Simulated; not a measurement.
**Nudged elastic band, with input and output: Ti$_{18}$O (part 3 of 3)**

The same run, continued: Ti$_{18}$O (defect cell, 19 atoms in the cell); DFT PBEsol, scalar-relativistic, plane waves, PAW, no spin polarisation; cutoff 420 eV, 4×4×4 k-mesh, Gaussian smearing of 0.1 eV. The structure derives from an entry of the Crystallography Open Database. It belongs to a series of runs on one base structure; here: climbing-image band for the jump of O by 2.80 A.

Geometry of the input (Å; fractional positions):
```
4.3507  2.5119  -4.5910
0.0000  -5.0237  -4.5910
-4.3507  2.5119  -4.5910
Ti 0.0286  0.3594  0.3614
Ti 0.0286  0.0281  0.6927
Ti 0.3614  0.3594  0.0286
Ti 0.7011  0.3679  0.7011
Ti 0.3575  0.0242  0.3575
Ti 0.0206  0.6875  0.0206
Ti 0.3615  0.6953  0.6927
Ti 0.6927  0.0281  0.0286
Ti 0.6927  0.6953  0.3614
Ti 0.9856  0.2786  0.9857
Ti 0.9683  0.9722  0.3056
Ti 0.3103  0.3040  0.6374
Ti 0.6374  0.3040  0.3103
Ti 0.3056  0.9722  0.9683
Ti 0.9859  0.6521  0.6118
Ti 0.3055  0.6349  0.3055
Ti 0.6375  0.9769  0.6375
Ti 0.6118  0.6521  0.9860
O  0.8630  0.5298  0.8630
```

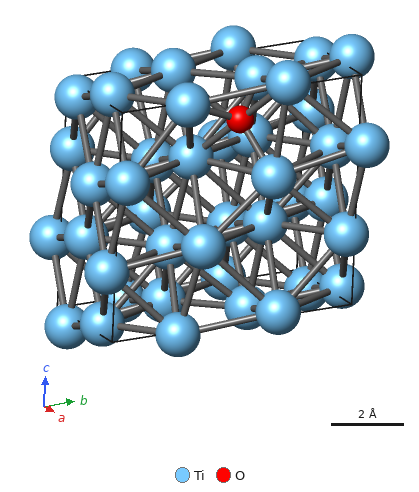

The starting structure (ball-and-stick view of the cell of the calculation, seen slightly off an axis). An atom can appear more than once, as a periodic image.

## Output, continued
```
  k-point 31: bands = ["-42.4239", "-42.4088", "-42.3606", "-42.3474", "-42.3029", "-42.2819", "-42.2438", "-42.2309", "-42.2192", "-42.1711", "-42.1205", "-42.1170", "-42.0943", "-42.0762", "-42.0720", "-42.0566", "-42.0041", "-41.9939", "-19.2019", "-19.0658", "-19.0376", "-19.0060", "-18.9928", "-18.9672", "-18.9540", "-18.9386", "-18.9180", "-18.9055", "-18.8853", "-18.8731", "-18.8424", "-18.8286", "-18.8199", "-18.7948", "-18.7743", "-18.7615", "-18.7354", "-18.7184", "-18.6881", "-18.6689", "-18.6615", "-18.6285", "-18.6036", "-18.5802", "-18.5737", "-18.5574", "-18.5476", "-18.5296", "-18.5201", "-18.5035", "-18.4878", "-18.4813", "-18.4604", "-18.4410", "-18.4314", "-18.4260", "-18.4197", "-18.3822", "-18.3686", "-18.3525", "-18.3400", "-18.3326", "-18.3226", "-18.3070", "-18.2924", "-18.2798", "-18.2725", "-18.2383", "-18.2300", "-18.2201", "-18.1396", "-18.1000", "-5.9904", "7.2957", "7.3621", "7.4288", "8.9256", "9.5795", "10.8938", "10.9867", "11.4215", "11.6328", "11.7091", "11.7360", "11.7660", "11.8231", "11.8764", "11.9125", "12.0198", "12.1206", "12.2607", "12.3446", "12.3818", "12.5003", "12.6591", "12.7472", "12.8355", "13.0006", "13.1203", "13.1803", "13.2375", "13.2820", "13.3848", "13.4855", "13.5421", "13.6004", "13.6625", "13.7518", "13.8131", "13.9380", "14.0388", "14.0873", "14.2095", "14.2655", "14.3280", "14.3942", "14.4725", "14.5501", "14.6096", "14.6963", "14.7427", "14.8596", "14.8802", "14.9639", "15.0062", "15.1211", "15.1849", "15.2169", "15.2692", "15.3322", "15.3893", "15.4220", "15.4869", "15.5529"]
this run last wrote the band of iteration 10 to [file]
--- NEB band (7 images, 10 band iterations, 394 SCF iterations) ---
  forward barrier  = 0.780427 eV
  backward barrier = 0.780427 eV
  lagrangian_above_aufbau_ev (what the smearing adds, to first order; not taken off the barriers): saddle image -0.051270 eV, end points -0.058626 and -0.058626 eV
  climbing image's point = of an order that was not read
  energies are F+E_penalty+E_count in eV, relative to image 0
  image     s (Å)  Δ vs image 0  max|band force component| (eV/Å)
      0    0.0000      0.000000                                 —
      1    0.6795      0.306276                          6.864e-3
  *   2    1.3590      0.780427                          9.157e-3
      3    2.0800      0.380980                          2.449e-2
      4    2.8008      0.770429                          4.756e-2
      5    3.5215      0.347382                          1.055e-2
      6    4.2420      0.000000                                 —
  climbing-image geometry (image 2):
  cell:  # Å, volume = 301.0273 Å³
    - [4.3506528001, 2.5118505653, -4.5909904467]
    - [0.0, -5.0237011306, -4.5909904467]
    - [-4.3506528001, 2.5118505653, -4.5909904467]
  atoms:
    - { symbol: Ti, position: [0.01101402311180319, 0.383554191647843, 0.35246912630453653] }
    - { symbol: Ti, position: [0.03841261573715035, 0.029570149243869304, 0.673485712201331] }
    - { symbol: Ti, position: [0.35252016094593336, 0.38353169412576543, 0.01102450374844302] }
    - { symbol: Ti, position: [0.6862406933080196, 0.3524903424857255, 0.6862357251159436] }
    - { symbol: Ti, position: [0.3492688640770208, 0.034577674893875365, 0.3492665496051719] }
    - { symbol: Ti, position: [0.026328896075068053, 0.7608266563727192, 0.02629919501923994] }
    - { symbol: Ti, position: [0.37471976910580357, 0.7006841185618138, 0.6866669830701597] }
    - { symbol: Ti, position: [0.6735038310300356, 0.029573004182761486, 0.03841068234096198] }
    - { symbol: Ti, position: [0.6866575807044483, 0.7006897120569792, 0.37473125063199286] }
    - { symbol: Ti, position: [0.9768734909116388, 0.23216181343670078, 0.9768544033654851] }
    - { symbol: Ti, position: [0.956378529414702, 0.9749153057399608, 0.3263308212381941] }
    - { symbol: Ti, position: [0.3141459794789201, 0.2982563587315588, 0.6247751449098811] }
    - { symbol: Ti, position: [0.6247778171827645, 0.2982474268608569, 0.3141622345804882] }
    - { symbol: Ti, position: [0.3263469349778782, 0.9749291510077698, 0.9563691214105643] }
    - { symbol: Ti, position: [0.9978681536778293, 0.6194256322413438, 0.6543530937968736] }
    - { symbol: Ti, position: [0.3038821647101513, 0.6345219963304018, 0.3038936545736303] }
    - { symbol: Ti, position: [0.6472934497106426, 0.9577350002153797, 0.6472994691942426] }
    - { symbol: Ti, position: [0.654332422708131, 0.6194455372976213, 0.997884218437471] }
    - { symbol: O, position: [0.9513240360320621, 0.5222785637337231, 0.9513810442553916] }
```

## The last band as extended XYZ (Å, eV, eV/Å)
```
19
Lattice="4.3507 2.5119 -4.5910 0.0000 -5.0237 -4.5910 -4.3507 2.5119 -4.5910" Properties=species:S:1:pos:R:3:forces:R:3 image=0 energy=-45092.91260
Ti   -1.4477   -0.8261   -3.4404    0.0017   0.0003  -0.0007
Ti   -2.8890    1.6705   -3.4408    0.0006   0.0013  -0.0004
Ti    1.4477   -0.8261   -3.4403   -0.0018   0.0003  -0.0006
Ti    0.0001    1.6740   -8.1265    0.0000   0.0000  -0.0035
Ti    0.0000    1.6746   -3.3937    0.0000   0.0001   0.0017
Ti    0.0001   -3.3503   -3.3457    0.0000   0.0000   0.0010
Ti   -1.4412   -0.8452   -8.0319   -0.0003  -0.0008  -0.0005
Ti    2.8891    1.6705   -3.4407   -0.0007   0.0014  -0.0005
Ti    1.4413   -0.8452   -8.0319    0.0003  -0.0009  -0.0005
Ti   -0.0003    3.5521  -10.3290    0.0002   0.0001   0.0024
Ti    2.8832   -1.6844  -10.3116    0.0046   0.0014  -0.0045
Ti   -1.4229    0.8531   -5.7468    0.0023   0.0005   0.0049
Ti    1.4228    0.8532   -5.7467   -0.0023   0.0007   0.0049
Ti   -2.8832   -1.6845  -10.3117   -0.0049   0.0018  -0.0045
Ti    1.6276    0.7372  -10.3292   -0.0014  -0.0011   0.0022
Ti    0.0000   -1.6548   -5.7205    0.0002  -0.0021  -0.0044
Ti    0.0000   -1.7050  -10.3381    0.0001  -0.0020   0.0050
Ti   -1.6277    0.7375  -10.3292    0.0014  -0.0014   0.0023
O     0.0000    1.6741  -10.3563   -0.0001   0.0005  -0.0044
19
Lattice="4.3507 2.5119 -4.5910 0.0000 -5.0237 -4.5910 -4.3507 2.5119 -4.5910" Properties=species:S:1:pos:R:3:forces:R:3 image=2 energy=-45092.13217
Ti   -1.4856   -1.0138   -3.4296    0.0014  -0.0011  -0.0030
Ti   -2.7630    1.6396   -3.4041   -0.0090   0.0040  -0.0065
Ti    1.4857   -1.0136   -3.4298   -0.0015  -0.0012  -0.0030
Ti    0.0000    1.6766   -7.9193    0.0000   0.0014  -0.0084
Ti    0.0000    1.5809   -3.3657    0.0000  -0.0064   0.0017
Ti    0.0001   -3.6900   -3.7346    0.0000  -0.0002  -0.0076
Ti   -1.3572   -0.8540   -8.0897    0.0007   0.0003  -0.0011
Ti    2.7631    1.6397   -3.4042    0.0090   0.0040  -0.0066
Ti    1.3571   -0.8540   -8.0897   -0.0008   0.0003  -0.0011
Ti    0.0001    3.7412  -10.0354    0.0000  -0.0065   0.0094
Ti    2.7411   -1.6757  -10.3647    0.0016   0.0010   0.0036
Ti   -1.3514    0.8601   -5.6799   -0.0029   0.0018   0.0010
Ti    1.3514    0.8602   -5.6799    0.0028   0.0018   0.0010
Ti   -2.7410   -1.6758  -10.3648   -0.0017   0.0010   0.0037
Ti    1.4945    1.0383  -10.4291    0.0079  -0.0051   0.0086
Ti   -0.0001   -1.6610   -5.7034    0.0000   0.0013   0.0026
Ti    0.0000   -1.5595  -10.3404    0.0001   0.0031   0.0038
Ti   -1.4947    1.0382  -10.4292   -0.0080  -0.0052   0.0087
O    -0.0002    2.1555  -11.1331    0.0002   0.0058  -0.0066
19
Lattice="4.3507 2.5119 -4.5910 0.0000 -5.0237 -4.5910 -4.3507 2.5119 -4.5910" Properties=species:S:1:pos:R:3:forces:R:3 image=3 energy=-45092.53162
Ti   -1.3752   -1.2454   -3.2895   -0.0201  -0.0260   0.0702
Ti   -2.7028    1.6300   -3.4064    0.0054   0.0020   0.0371
Ti    1.3752   -1.2454   -3.2896    0.0201  -0.0261   0.0703
Ti    0.0000    1.7201   -8.0109    0.0000  -0.0326  -0.0344
Ti    0.0000    1.4894   -3.3714    0.0001  -0.0308   0.0036
Ti    0.0001   -3.8009   -3.7958   -0.0001  -0.0298   0.0045
Ti   -1.3215   -0.8407   -8.0799   -0.0023  -0.0146   0.0294
Ti    2.7029    1.6300   -3.4065   -0.0056   0.0020   0.0373
Ti    1.3215   -0.8408   -8.0799    0.0022  -0.0145   0.0292
Ti    0.0001    3.8057   -9.9797   -0.0001  -0.0176   0.0115
Ti    2.7029   -1.6331  -10.3829    0.0069   0.0012   0.0041
Ti   -1.3193    0.8553   -5.7041   -0.0027  -0.0191   0.0059
Ti    1.3193    0.8554   -5.7041    0.0026  -0.0192   0.0060
Ti   -2.7029   -1.6331  -10.3830   -0.0071   0.0013   0.0043
Ti    1.4071    1.2291  -10.4897   -0.0318   0.0174   0.0370
Ti    0.0000   -1.6965   -5.7369    0.0000  -0.0220  -0.0598
Ti    0.0000   -1.4623  -10.3985    0.0001  -0.0299  -0.0359
Ti   -1.4071    1.2291  -10.4898    0.0318   0.0173   0.0372
O    -0.0001    2.4658  -11.4358    0.0004   0.2411  -0.2575
19
Lattice="4.3507 2.5119 -4.5910 0.0000 -5.0237 -4.5910 -4.3507 2.5119 -4.5910" Properties=species:S:1:pos:R:3:forces:R:3 image=4 energy=-45092.14217
Ti   -1.4865   -1.0577   -3.3408    0.0289  -0.0452  -0.0120
Ti   -2.7333    1.6732   -3.4038    0.0000  -0.0003  -0.0297
Ti    1.4867   -1.0576   -3.3408   -0.0290  -0.0452  -0.0119
Ti    0.0001    1.6588   -8.0644    0.0000   0.0234  -0.0020
Ti    0.0000    1.5537   -3.4312   -0.0001  -0.0192  -0.0045
Ti   -0.0001   -3.7529   -3.7478    0.0001   0.0080  -0.0874
Ti   -1.3472   -0.8606   -8.0992   -0.0034   0.0109  -0.0228
Ti    2.7332    1.6732   -3.4037    0.0000  -0.0004  -0.0296
Ti    1.3472   -0.8605   -8.0992    0.0034   0.0109  -0.0227
Ti   -0.0001    3.7045  -10.0222    0.0000   0.0444  -0.0018
Ti    2.7605   -1.6351  -10.3733   -0.0194   0.0126   0.0135
Ti   -1.3514    0.8594   -5.6867   -0.0102   0.0048   0.0008
Ti    1.3515    0.8594   -5.6868    0.0102   0.0048   0.0008
Ti   -2.7605   -1.6352  -10.3733    0.0195   0.0127   0.0135
Ti    1.4659    1.0454  -10.3602    0.0031   0.0513  -0.0217
Ti    0.0000   -1.6744   -5.8528    0.0000  -0.0035   0.0646
Ti    0.0000   -1.5740  -10.4165    0.0000   0.0305   0.0257
Ti   -1.4662    1.0451  -10.3599   -0.0030   0.0513  -0.0217
O     0.0002    2.8262  -11.7794    0.0000  -0.1516   0.1490
19
Lattice="4.3507 2.5119 -4.5910 0.0000 -5.0237 -4.5910 -4.3507 2.5119 -4.5910" Properties=species:S:1:pos:R:3:forces:R:3 image=6 energy=-45092.91260
Ti   -1.6276   -0.7372   -3.4438    0.0014   0.0011  -0.0022
Ti   -2.8832    1.6844   -3.4613   -0.0046  -0.0014   0.0045
Ti    1.6277   -0.7375   -3.4438   -0.0014   0.0014  -0.0023
Ti    0.0000    1.6548   -8.0525   -0.0002   0.0021   0.0044
Ti    0.0000    1.7050   -3.4349   -0.0001   0.0020  -0.0050
Ti    0.0003   -3.5521   -3.4440   -0.0002  -0.0001  -0.0024
Ti   -1.4228   -0.8532   -8.0262    0.0023  -0.0007  -0.0049
Ti    2.8832    1.6845   -3.4613    0.0049  -0.0018   0.0045
Ti    1.4229   -0.8531   -8.0262   -0.0023  -0.0005  -0.0049
Ti   -0.0001    3.3503  -10.4273    0.0000   0.0000  -0.0010
Ti    2.8890   -1.6705  -10.3322   -0.0006  -0.0013   0.0004
Ti   -1.4413    0.8452   -5.7411   -0.0002   0.0009   0.0005
Ti    1.4412    0.8452   -5.7410    0.0003   0.0008   0.0005
Ti   -2.8891   -1.6705  -10.3322    0.0007  -0.0014   0.0005
Ti    1.4477    0.8261  -10.3326   -0.0017  -0.0003   0.0007
Ti   -0.0001   -1.6740   -5.6464    0.0000   0.0000   0.0035
Ti    0.0000   -1.6746  -10.3793    0.0000  -0.0001  -0.0017
Ti   -1.4477    0.8261  -10.3326    0.0018  -0.0003   0.0006
O     0.0000    3.3496  -12.5986    0.0001  -0.0005   0.0044
```

## Summary

```csv
quantity,value
outcome,converged
"highest image above the start",0.780 eV
"highest image above the end",0.780 eV
electrons treated,222
wall time,45 min (CPU time 2 h)
peak memory,5.2 GiB
```

## Remarks

The order of the saddle point was not checked.
